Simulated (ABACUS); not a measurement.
**Electronic-structure run of SiO$_{2}$ (part 2 of 2)**

SiO$_{2}$ (P4₃2₁2, 12 atoms in the cell); Kohn-Sham DFT of a periodic cell, LDA, PseudoDojo NC SR 0.4.1 LDA standard, no spin polarisation (ABACUS 3.10.1); cutoff 1142.88 eV, 5×5×3 k-mesh, fermi-dirac of 0.05 eV. The structure derives from a Materials Project entry.

Geometry of the input (Å; fractional positions):
```
4.9756  0.0000  0.0000
0.0000  4.9756  0.0000
0.0000  0.0000  6.9009
Si 0.8032  0.8032  0.5000
Si 0.6968  0.3032  0.2500
Si 0.3032  0.6968  0.7500
Si 0.1968  0.1968  0.0000
O  0.7618  0.1104  0.4320
O  0.8896  0.2382  0.0680
O  0.1104  0.7618  0.5680
O  0.2618  0.3896  0.8180
O  0.2382  0.8896  0.9320
O  0.7382  0.6104  0.3180
O  0.3896  0.2618  0.1820
O  0.6104  0.7382  0.6820
```

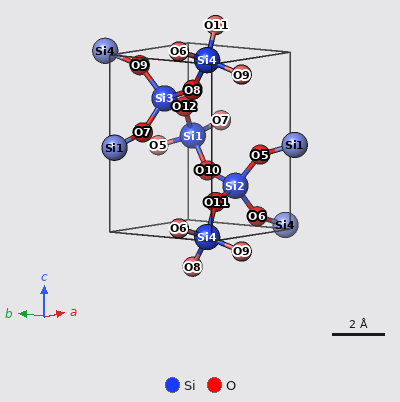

**Figure 1.** The structure (ball-and-stick view of the cell of the calculation, seen at an oblique angle; neighbours outside the cell are drawn fainter; atoms are numbered from 1 in the order of the input). An atom can appear more than once, as a periodic image.

Output, continued
```
----------------------------------------------------------
     Energy           Rydberg                 eV
----------------------------------------------------------
 E_KohnSham     -298.4150091348      -4060.1444929550
 E_Harris       -275.4395229380      -3747.5469663580
 E_Fermi        0.2835729238         3.8582075626
----------------------------------------------------------

 PW ALGORITHM --------------- ION=   1  ELEC=   2--------------------------------

 Density error is 1.16409367451
                          Error Threshold = 0.00455760003021
----------------------------------------------------------
     Energy           Rydberg                 eV
----------------------------------------------------------
 E_KohnSham     -299.2228967413      -4071.1363677468
 E_Harris       -312.8483371230      -4256.5199946974
 E_Fermi        0.4216694007         5.7371065220
----------------------------------------------------------

 PW ALGORITHM --------------- ION=   1  ELEC=   3--------------------------------

 Density error is 0.0146780690298
                          Error Threshold = 0.00181889636642
----------------------------------------------------------
     Energy           Rydberg                 eV
----------------------------------------------------------
 E_KohnSham     -299.4635476728      -4074.4105916442
 E_Harris       -298.0999881465      -4055.8584125254
 E_Fermi        0.3789498424         5.1558771132
----------------------------------------------------------

 PW ALGORITHM --------------- ION=   1  ELEC=   4--------------------------------

 Density error is 0.000279945848182
                          Error Threshold = 2.29344828591e-05
----------------------------------------------------------
     Energy           Rydberg                 eV
----------------------------------------------------------
 E_KohnSham     -299.4664703205      -4074.4503563069
 E_Harris       -299.4789021749      -4074.6195003634
 E_Fermi        0.3907196654         5.3160137699
----------------------------------------------------------

 PW ALGORITHM --------------- ION=   1  ELEC=   5--------------------------------

 Density error is 2.79382201895e-05
                          Error Threshold = 4.37415387784e-07
----------------------------------------------------------
     Energy           Rydberg                 eV
----------------------------------------------------------
 E_KohnSham     -299.4665221898      -4074.4510620242
 E_Harris       -299.4131826424      -4073.7253402517
 E_Fermi        0.3901458348         5.3082064043
----------------------------------------------------------

 PW ALGORITHM --------------- ION=   1  ELEC=   6--------------------------------

 Density error is 3.70932258165e-06
                          Error Threshold = 4.36534690462e-08
----------------------------------------------------------
     Energy           Rydberg                 eV
----------------------------------------------------------
 E_KohnSham     -299.4665259024      -4074.4511125376
 E_Harris       -299.4816627463      -4074.6570598636
 E_Fermi        0.3906714190         5.3153573442
----------------------------------------------------------

 PW ALGORITHM --------------- ION=   1  ELEC=   7--------------------------------

 Density error is 3.02706173279e-07
                          Error Threshold = 5.79581653382e-09
----------------------------------------------------------
     Energy           Rydberg                 eV
----------------------------------------------------------
 E_KohnSham     -299.4665268694      -4074.4511256939
 E_Harris       -299.4578832620      -4074.3335233823
 E_Fermi        0.3906635803         5.3152506930
----------------------------------------------------------

 PW ALGORITHM --------------- ION=   1  ELEC=   8--------------------------------

 Density error is 1.37972527944e-09
                          Error Threshold = 4.72978395748e-10
----------------------------------------------------------
     Energy           Rydberg                 eV
----------------------------------------------------------
 E_KohnSham     -299.4665269271      -4074.4511264786
 E_KS(sigma->0) -299.4665269271      -4074.4511264786
 E_Harris       -299.4662527942      -4074.4473967102
 E_band         -27.1082773565       -368.8270350129
 E_one_elec     -175.0727786996      -2381.9873550082
 E_Hartree      118.6027213178       1613.6728082288
 E_xc           -79.7818017451       -1085.4871004402
 E_Ewald        -163.2146678001      -2220.6494792589
 E_entropy(-TS) -0.0000000000        -0.0000000000
 E_descf        0.0000000000         0.0000000000
 E_exx          0.0000000000         0.0000000000
 E_Fermi        0.3907097714         5.3158791556
----------------------------------------------------------

 charge density convergence is achieved
 final etot is -4074.4511265 eV
 EFERMI = 5.3158791556 eV

 STATE ENERGY(eV) AND OCCUPATIONS    NSPIN == 1
 1/3 kpoint (Cartesian) = 0.0000 0.0000 0.0000 (15039 pws)
       1       -18.0581      0.0266667
       2       -17.1233      0.0266667
       3       -17.1233      0.0266667
       4       -15.9065      0.0266667
       5       -15.8612      0.0266667
       6       -15.8599      0.0266667
       7       -15.8469      0.0266667
       8       -15.8469      0.0266667
       9       -8.44053      0.0266667
      10       -6.31900      0.0266667
      11       -6.31900      0.0266667
      12       -4.76134      0.0266667
      13       -4.64342      0.0266667
      14       -4.64342      0.0266667
      15       -4.15753      0.0266667
      16       -3.98609      0.0266667
      17       -1.90716      0.0266667
      18       -1.89293      0.0266667
      19       -1.89293      0.0266667
      20       -1.33070      0.0266667
      21       -1.19990      0.0266667
      22      -0.916357      0.0266667
      23      -0.707038      0.0266667
      24      -0.686066      0.0266667
      25      -0.686066      0.0266667
      26      -0.216871      0.0266667
      27      -0.216871      0.0266667
      28      -0.182362      0.0266667
      29       0.401466      0.0266667
      30       0.787450      0.0266667
      31       0.787450      0.0266667
      32        1.09692      0.0266667
      33        6.62798    1.06949e-13
      34        9.67788    3.45200e-40
      35        9.67788    3.45200e-40
      36        10.1754    1.64801e-44
      37        10.1754    1.64801e-44
      38        10.4613    5.41785e-47
      39        10.9766    1.80977e-51
      40        11.8643    3.52696e-59
      41        11.9850    3.15405e-60
      42        11.9850    3.15405e-60
      43        12.2504    1.56080e-62
      44        12.4184    5.41916e-64
      45        12.6028    1.35722e-65

 2/3 kpoint (Cartesian) = 0.040196 0.0000 0.0000 (14991 pws)
       1       -17.9727       0.106667
       2       -17.2106       0.106667
       3       -17.0217       0.106667
       4       -15.9979       0.106667
       5       -15.9129       0.106667
       6       -15.8842       0.106667
       7       -15.8580       0.106667
       8       -15.8475       0.106667
       9       -8.22646       0.106667
      10       -6.53145       0.106667
      11       -6.09152       0.106667
      12       -4.74755       0.106667
      13       -4.66703       0.106667
      14       -4.56404       0.106667
      15       -4.18951       0.106667
      16       -4.00990       0.106667
      17       -2.13134       0.106667
      18       -1.82367       0.106667
      19       -1.74427       0.106667
      20       -1.23821       0.106667
      21       -1.21663       0.106667
      22      -0.997620       0.106667
      23      -0.888691       0.106667
      24      -0.667972       0.106667
      25      -0.615386       0.106667
      26      -0.428505       0.106667
      27      -0.108461       0.106667
      28     -0.0636307       0.106667
      29       0.331234       0.106667
      30       0.664050       0.106667
      31       0.748651       0.106667
      32       0.978572       0.106667
      33        7.04455    1.03030e-16
      34        9.77410    2.01550e-40
      35        9.78897    1.49717e-40
      36        10.1583    9.26814e-44
      37        10.1891    5.00995e-44
      38        10.7051    1.65069e-48
      39        10.8317    1.31305e-49
      40        10.9964    4.86863e-51
      41        11.8836    9.57599e-59
      42        12.0860    1.67381e-60
      43        12.2612    5.02929e-62
      44        12.3129    1.78777e-62
      45        12.6507    2.08069e-65

 3/3 kpoint (Cartesian) = 0.080392 0.0000 0.0000 (14974 pws)
       1       -17.7424       0.106667
       2       -17.4482       0.106667
       3       -16.7400       0.106667
       4       -16.3529       0.106667
       5       -15.9241       0.106667
       6       -15.9188       0.106667
       7       -15.8538       0.106667
       8       -15.8498       0.106667
       9       -7.69306       0.106667
      10       -7.05779       0.106667
      11       -5.56329       0.106667
      12       -5.05690       0.106667
      13       -4.49472       0.106667
      14       -4.32403       0.106667
      15       -4.31504       0.106667
      16       -4.10371       0.106667
      17       -2.13278       0.106667
      18       -1.79735       0.106667
      19       -1.63184       0.106667
      20       -1.54509       0.106667
      21       -1.18742       0.106667
      22       -1.10292       0.106667
      23       -1.02720       0.106667
      24      -0.735271       0.106667
      25      -0.581852       0.106667
      26      -0.392760       0.106667
      27      -0.158267       0.106667
      28       0.271745       0.106667
      29       0.287742       0.106667
      30       0.478263       0.106667
      31       0.645467       0.106667
      32       0.688330       0.106667
      33        8.05073    1.87672e-25
      34        9.29161    3.12779e-36
      35        10.0265    1.29486e-42
      36        10.0590    6.75483e-43
      37        10.4407    3.26606e-46
      38        10.5689    2.51775e-47
      39        10.8361    1.20270e-49
      40        11.2207    5.48800e-53
      41        11.2573    2.64044e-53
      42        11.7008    3.71205e-57
      43        11.7900    6.23048e-58
      44        12.3224    1.47844e-62
      45        12.6226    3.65590e-65

------------------------------------------------------------------------------------------
 TOTAL-FORCE (eV/Angstrom)
------------------------------------------------------------------------------------------
                       Si1        -0.0255263567        -0.0255263567         0.0000000000
                       Si2         0.0255263567        -0.0255263567         0.0000000000
                       Si3        -0.0255263567         0.0255263567         0.0000000000
                       Si4         0.0255263567         0.0255263567         0.0000000000
                        O1        -0.0093822869        -0.1004314543        -0.1505809340
                        O2         0.1004314543         0.0093822869         0.1505809340
                        O3        -0.1004314543        -0.0093822869         0.1505809340
                        O4        -0.0093822869         0.1004314543         0.1505809340
                        O5         0.0093822869         0.1004314543        -0.1505809340
                        O6         0.0093822869        -0.1004314543         0.1505809340
                        O7         0.1004314543        -0.0093822869        -0.1505809340
                        O8        -0.1004314543         0.0093822869        -0.1505809340
------------------------------------------------------------------------------------------

----------------------------------------------------------------
 TOTAL-STRESS (KBAR)
----------------------------------------------------------------
       -29.0513279667         0.0000000000        -0.0000000000
         0.0000000000       -29.0513279667         0.0000000000
         0.0000000000         0.0000000000       -28.3220406957
----------------------------------------------------------------
 TOTAL-PRESSURE: -28.808232 KBAR

 --------------------------------------------
 !FINAL_ETOT_IS -4074.4511264785555795 eV
 --------------------------------------------
```

Standard output
```
ABACUS v3.10.1

               Atomic-orbital Based Ab-initio Computation at UStc

 dft_functional readin is: pz
 dft_functional in pseudopot file is: SLAPWNOGXNOGC
 Please make sure this is what you need
 dft_functional readin is: pz
 dft_functional in pseudopot file is: SLA PW NOGXNOGC
 Please make sure this is what you need
 UNIFORM GRID DIM        : 60 * 60 * 80
 UNIFORM GRID DIM(BIG)   : 60 * 60 * 80
 ---------------------------------------------------------
 Self-consistent calculations for electrons
 ---------------------------------------------------------
 SPIN    KPOINTS         PROCESSORS  THREADS
 1       12              4           4
 ---------------------------------------------------------
 Use plane wave basis
 ---------------------------------------------------------
 ELEMENT NATOM       XC
 Si      4
 O       8
 ---------------------------------------------------------
 Initial plane wave basis and FFT box
 ---------------------------------------------------------
 -------------------------------------------
 SELF-CONSISTENT :
 -------------------------------------------
 START CHARGE      : atomic
 ITER       ETOT/eV          EDIFF/eV         DRHO
 DA1     -4.06014449e+03   0.00000000e+00   2.9169e+00
 DA2     -4.07113637e+03  -1.09918748e+01   1.1641e+00
 DA3     -4.07441059e+03  -3.27422390e+00   1.4678e-02
 DA4     -4.07445036e+03  -3.97646627e-02   2.7995e-04
 DA5     -4.07445106e+03  -7.05717312e-04   2.7938e-05
 DA6     -4.07445111e+03  -5.05133861e-05   3.7093e-06
 DA7     -4.07445113e+03  -1.31562994e-05   3.0271e-07
 DA8     -4.07445113e+03  -7.84688269e-07   1.3797e-09
----------------------------------------------------------------
 TOTAL-STRESS (KBAR)
----------------------------------------------------------------
       -29.0513279667         0.0000000000        -0.0000000000
         0.0000000000       -29.0513279667         0.0000000000
         0.0000000000         0.0000000000       -28.3220406957
----------------------------------------------------------------
 TOTAL-PRESSURE: -28.808232 KBAR
```

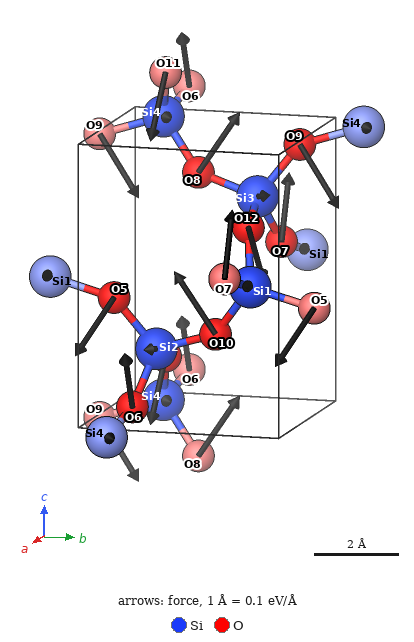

**Figure 2.** Forces on the atoms as black arrows (ball-and-stick view of the cell of the calculation, seen slightly off an axis; neighbours outside the cell are drawn fainter; atoms are numbered from 1 in the order of the input). The largest act on all 8 O atoms (0.18 eV/Å). The geometry is not a stationary point of this energy.

Results in brief

```tsv
quantity	value
outcome	converged
space group (tolerance 0.01 Å)	P4₃2₁2 (96)
electrons treated	64
free energy	−4074.4511 eV
Fermi energy	5.316 eV
gap on the k-point mesh	5.53 eV
pressure	−2.88 GPa
largest force (length of the vector)	0.181 eV/Å
hardware	4 threads of Intel Xeon (Granite Rapids), 64 GiB of memory available, shared host
```
